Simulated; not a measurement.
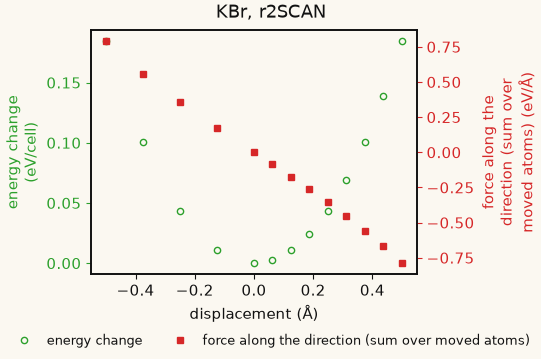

The picture above shows the energy change and force along the direction (sum over moved atoms) against displacement for KBr, space group Fm-3m (No. 225).

Structure:
```xyz
2
Lattice="0.0000 3.2925 3.2925 3.2925 0.0000 3.2925 3.2925 3.2925 0.0000" Properties=species:S:1:pos:R:3 pbc="T T T"
K     0.0000    0.0000    0.0000
Br    3.2925    3.2925    3.2925
```

How it was computed, with an electronic-structure code: all atoms of one element of a crystal moved along a line, all else fixed, by plane-wave density functional theory with PAW datasets, free energies less that of the undisturbed cell; scalar-relativistic. Level: r2SCAN, no spin polarisation.

| setting | value |
| --- | --- |
| wave cutoff | 500 eV |
| k mesh | 6×6×6 |
| occupations | Gaussian |
| smearing width | 0.05 eV |
| k shift | (0, 0, 0) (mesh steps) |
| start | as given |
| moved element | Br |
| direction | (0, −0.7071, −0.7071) (Cartesian unit vector) |

The points at displacement −0.375, −0.125, 0.25 and 0.5 follow from computed ones by symmetry.

Q: Is the starting structure at a minimum along this coordinate?

A: Yes: the energy rises on both sides of the starting structure, which is therefore a minimum along this path.

Q: How does the force along the direction (sum over moved atoms) vary with displacement?

A: It falls from 0.79 eV/Å at displacement −0.5000 Å to −0.79 eV/Å at 0.5000 Å, and changes sign near 0.00 Å.

Q: What does the calculation give for the harmonic force constant k (E = k x²/2 near the start)?

A: 1.36 eV/Å².

Caveats: reference crystal is not relaxed.

Timing: 7 of the runs behind this (r2SCAN single point; inputs of 2 atoms) took 6.9 to 11 s of wall time each (median 11 s), on one thread of Arm Neoverse N1 or Arm Neoverse V1. Launch command of the longest: `dft run input.yaml --threads 1 --pin off --max-ram 2560MiB --backend cpu --events-out ev --progress --plain --runs-dir out`. The hosts were shared, so the times are rough. The program was a development build.
